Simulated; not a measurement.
A series of calculations on TiCl$_{2}$

**1. Relaxation**

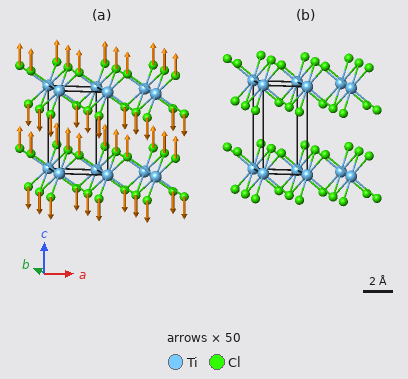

The structure of a crystal of TiCl₂ (set up in P-3m1) before (left) and after (right) a relaxation, at one scale. The orange arrows give the displacements (the part carried along by the change of the cell is left out), 50 times their true length.

Style: ball-and-stick. Shown: the cell of the calculation, repeated 2 × 1 × 1 with one cell outlined, slightly off an axis.

These are results of DFT PBE+D3(BJ), scalar-relativistic, plane waves, PAW, not measurements.

The input:
```yaml
crystal:
  lattice:
    - [3.5610015316, 0.0, 0.0]
    - [-1.7805007658, 3.0839177893, 0.0]
    - [0.0, 0.0, 5.875]
  atoms:
    - { symbol: Ti, position: [0.0, 0.0, 0.0], spin: 1.58 }
    - { symbol: Cl, position: [0.3333333333, 0.6666666667, 0.25] }
    - { symbol: Cl, position: [0.6666666667, 0.3333333333, 0.75] }
basis:
  ecutwfc: 420
kpoints:
  mp_grid: { grid: [15, 15, 8] }
hamiltonian:
  xc: pbe
  dispersion: d3bj
scf:
  occupations: { method: gaussian, width: 0.1 }
output:
  forces: true
  stress: true
  eigenvalues: true
  populations: true
  write_density: true
  write_potential: true
  elf: true
  volumetric_format: npy
magnetization:
  spin_polarized: true
relax:
  adjacent_minimum: "off"
  f_tol: 0.005
  max_steps: 80
  cell: { stress_tol: 0.05 }
```

Launched with:
```bash
dft run input.yaml --threads 1 --pin off --max-ram 1331MiB --backend cpu --events-out ev --progress --plain --runs-dir out
```

**Describe what moved and what it gained.**

The largest moves relative to the cell, 0.032 Å, are those of Cl2 and Cl3. Cl3 goes along −c. Ti stays in place. Cell: a = b 3.561 → 3.241 Å (−9.0 %), c 5.875 → 6.263 Å (+6.6 %). Volume −11.7 %. Some distances before and after: Ti1–Cl2 2.527 → 2.461 Å. Among the angles between lasting bonds that change: Ti1–Cl2–Ti1 89.6° → 82.4°, Cl2–Ti1–Cl3 90.4° → 97.6°, Cl2–Ti1–Cl2 89.6° → 82.4°. The space group stays P-3m1 (No. 164). After 6 accepted moves (8 points after the start) the energy has fallen by 50.4 meV per atom. The largest force component goes from 0.095 to 0.0018 eV/Å. The pressure goes from −1.66 to 0.02 GPa. The line search rejected the trial step at point 3 of the run, counted from 0. The SCF was repeated once at an unchanged geometry on a basis and grid sized afresh for the cell, which shifted the energy by 0.1 meV per atom at most. The program noted that the starting moments weren't kept.

**2. A change**

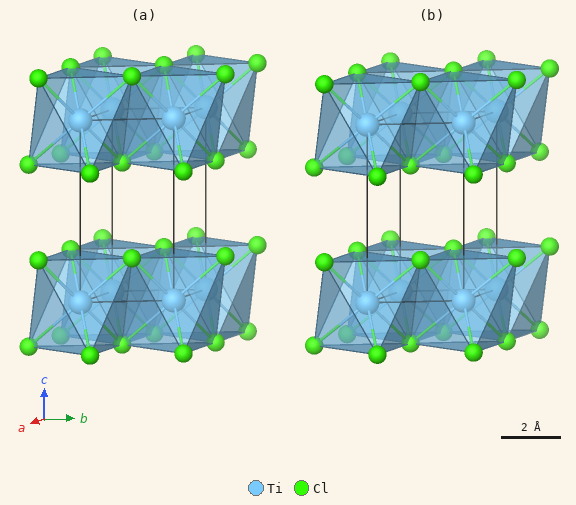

Left: solid TiCl2 (set up in P-3m1). Right: the same structure after one change, at the same scale. Style: polyhedral. Shown: the cell of the calculation, slightly off an axis.

The calculation used DFT PBE+D3(BJ), scalar-relativistic, plane waves, PAW. Set-up: plane-wave cutoff 420 eV; k-point mesh 15 × 15 × 8; occupations gaussian; smearing width 0.1 eV; no spin polarisation.

Question: Which change leads from the left to the right?

Answer: Biaxial strain in the a–b plane, +3.0 %, is applied. The c axis and the atoms are relaxed.

Question: And its effect?

Answer: The energy rises by 11.2 meV per atom. Pressure: 0.0 GPa before, −1.9 GPa after. The principal stresses (compression positive) are 0.0 GPa along c and −2.8 GPa across it. The drawn cell changes as follows: a = b 3.241 → 3.339 Å (+3.0 %), c 6.263 → 6.125 Å (−2.2 %); the volume changes by +3.8 %. The largest moves relative to the cell, 0.013 Å, are those of Cl atoms. Ti stays in place. Among the bonded contacts that change: Cl–Ti 2.461 → 2.473 Å. The space group stays P-3m1 (No. 164).

**3. Series**

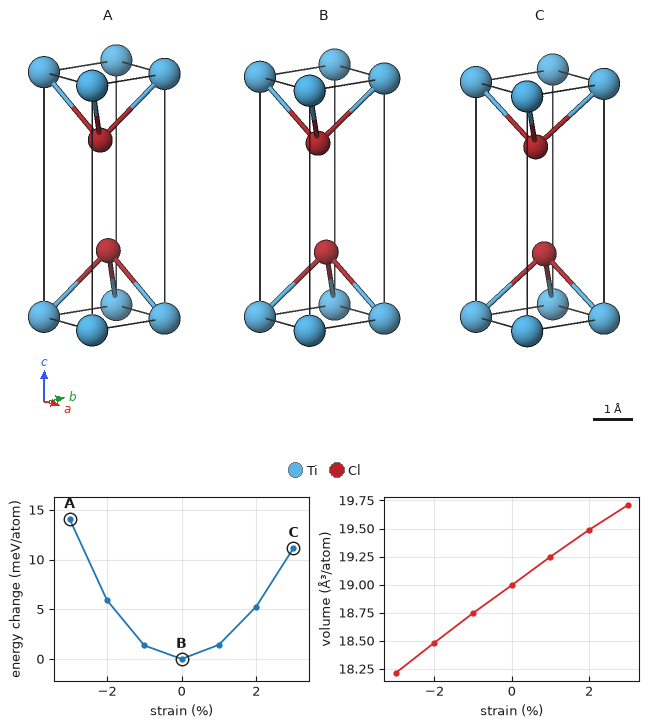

Members of a series of calculations on crystalline TiCl2 (set up in P-3m1), marked on the first curve. A ball-and-stick model of the cell of the calculation, seen slightly off an axis.

Level of theory: DFT PBE+D3(BJ), scalar-relativistic, plane waves, PAW. (plane-wave cutoff 420 eV; k-point mesh 15 × 15 × 8; occupations gaussian; smearing width 0.1 eV; no spin polarisation)

Describe the series.

Biaxial strain in the a–b plane, c and atoms relaxed. A (strain −3.0 %): energy change 14.1 meV/atom, volume 18.21 Å³ per atom. B (strain 0.0 %): energy change 0.0 meV/atom, volume 18.99 Å³ per atom. C (strain 3.0 %): energy change 11.2 meV/atom, volume 19.71 Å³ per atom. The rest compares A with C. The volume changes by +8.2 %, with a = b 3.144 → 3.339 Å (+6.2 %), c 6.383 → 6.125 Å (−4.0 %). Near-neighbour distances before and after: Cl–Ti 2.446 → 2.473 Å.

Wall-clock times with 3 atoms in the input, where recorded: PBE+D3(BJ) single point, 17 s; PBE+D3(BJ) cell relaxation (7 runs), 92 s to 3 min each. They ran on one thread of Intel Xeon 6975P-C (Granite Rapids), where recorded. The times give a sense of scale, and aren't a controlled comparison. Some hosts were shared, so the times are rough. The program was a development build.
